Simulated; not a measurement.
The compound is NaSbTe₂ (space group R-3m, No. 166), taken as the geometry relaxed with the program, DFT PBEsol, scalar-relativistic, plane waves, PAW.

Space group R-3m:H (No. 166). a = 4.354 Å, b = 4.354 Å, c = 22.574 Å, α = 90.00°, β = 90.00°, γ = 120.00°
```csv
atom,site,symmetry,x,y,z
Na,3a,-3m,0.0000,0.0000,0.0000
Sb,3b,-3m,0.3333,0.6667,0.1667
Te,6c,3m,0.0000,0.0000,0.2438
```

Describe how the polyhedra about Sb are linked (bonds: Sb–Te below 3.4 Å).

Sb: SbTe6 octahedron, sharing edges with six neighbours.

They form layers of edge-sharing octahedra parallel to (001). Their corner atoms also have Na as close neighbours (those links are not drawn).

Centre to centre across a shared edge: 4.35 Å.

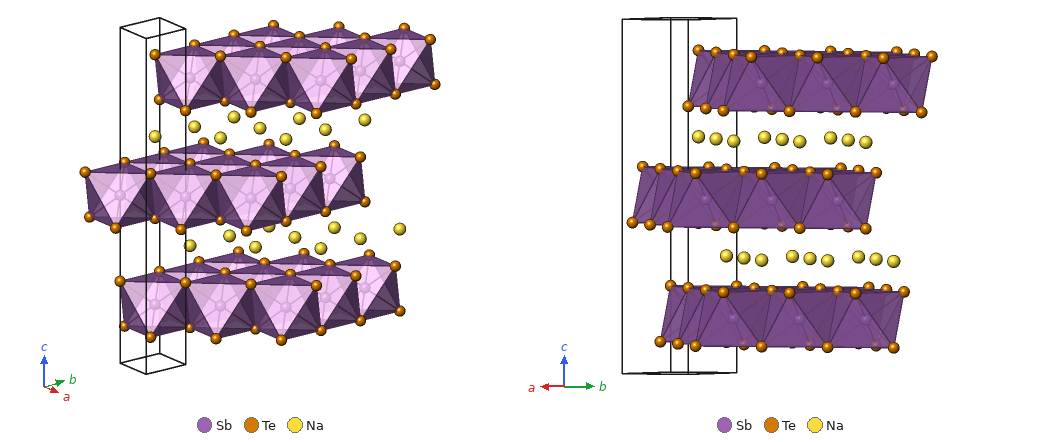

Polyhedra are drawn about Sb (bonds: Sb–Te below 3.4 Å); other atoms are plain spheres. Two views of the same piece.

Time and hardware: the PBEsol cell relaxation behind this (4 atoms in its input) took 1.7 min of wall time on one thread of Intel Xeon Platinum 8488C (Sapphire Rapids), with a peak memory of 0.65 GiB. The host was shared, so the time is rough. The program was a development build.
